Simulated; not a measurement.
System: SnSeS, space group P3m1 (No. 156).

Input file:
```
crystal:
  lattice:
    - [3.76020271, 0.0, 0.0]
    - [-1.880101355, 3.2564310702, 0.0]
    - [0.0, 0.0, 6.36402501]
  atoms:
    - { symbol: Sn, position: [0.3333333333, 0.6666666667, 0.00764606] }
    - { symbol: Se, position: [0.0, 0.0, 0.7577104] }
    - { symbol: S, position: [0.6666666667, 0.3333333333, 0.23464454] }
hamiltonian:
  xc: pbe
  pseudopotentials: { kind: paw }
kpoints:
  mp_grid: { grid: [8, 8, 4] }
scf:
  occupations: { method: fixed }
output:
  eigenvalues: true
dielectric:
  method: response
```

Command:
```bash
dft run input.yaml --threads 2 --pin off --max-ram 5632MiB --backend cpu --events-out ev --progress --plain --runs-dir out
```

Computed with an electronic-structure code: Born effective charges by linear response at the zone centre, in units of the proton charge, Cartesian axes of the given cell; plane-wave DFT, no spin polarisation. Level: PBE.

| setting | value |
| --- | --- |
| k mesh | 8×8×4 |
| occupations | fixed |
| potentials | built-in PAW |
| wave cutoff | 420 eV |
| density cutoff | 1680 eV |
| program settings | xc grid level 2, xc grid task field_response |

Predict the mean Born effective charge of each atom. The cases: Sn; Se; S.

The largest in size is that of Sn, 3.82 e, and the charges add up to 0.00 e. Sn is the most anisotropic: its diagonal components run from 1.53 to 4.97 e.

```tsv
atom	mean Born effective charge (e)	Born charge xx (e)	Born charge zz (e)
Sn	3.82	4.972	1.526
Se	-1.86	-2.472	-0.638
S	-1.96	-2.500	-0.888
```

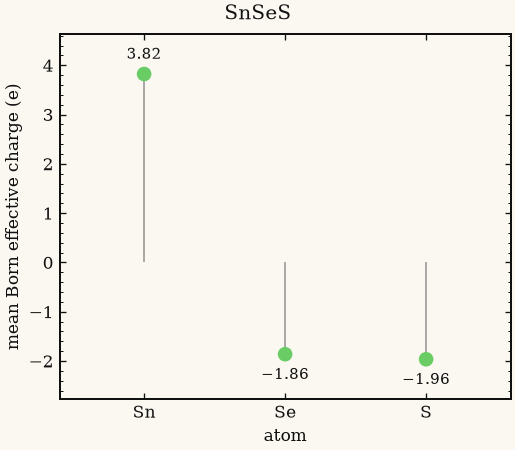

Note: spin-orbit coupling left out, heavy elements.
